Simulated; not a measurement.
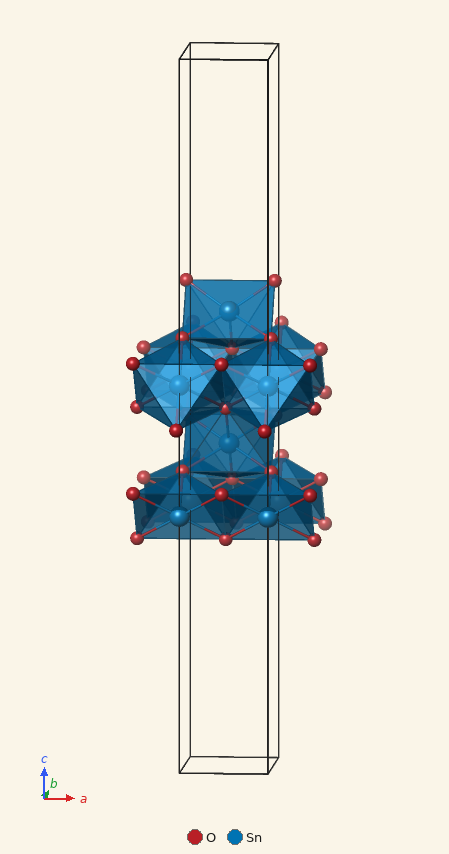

The crystal in a polyhedral representation, seen from the side at a slight tilt. The simulation cell is drawn as a box. Some neighbours outside the box are added.

SnO2, a = 3.21 Å, b = 4.77 Å, c = 26.00 Å, α = 90.00°, β = 90.00°, γ = 90.00°.

Method used: DFT PBEsol, scalar-relativistic, plane waves, PAW. It ran with a kinetic-energy cutoff of 420 eV, k-point mesh 8×6×1, Gaussian smearing of 0.05 eV, no spin polarisation.

What is the band gap, if any?

Answer. A semiconductor at this level, with a gap of 1.38 eV on the k-mesh (the true edges may lie between mesh points, so the gap can be somewhat smaller).

Origin of the cell: a structure based on an entry of the Materials Project, from which, or from its relaxed cell, a slab was cut. The atoms were relaxed in a fixed cell with DFT PBEsol, scalar-relativistic, plane waves, PAW, but for six held in place.

Some atoms or directions were held in place while the rest relaxed, and force components of up to 2.3 eV/Å remain.

Timing: a run of the PBEsol relaxation behind this (12 atoms in its input) needed 5.7 min of wall time on 2 threads of Intel Xeon at 2.5 GHz (Skylake/Cascade Lake), with a peak memory of 0.84 GiB. The host was shared with other jobs. The program was a development build.
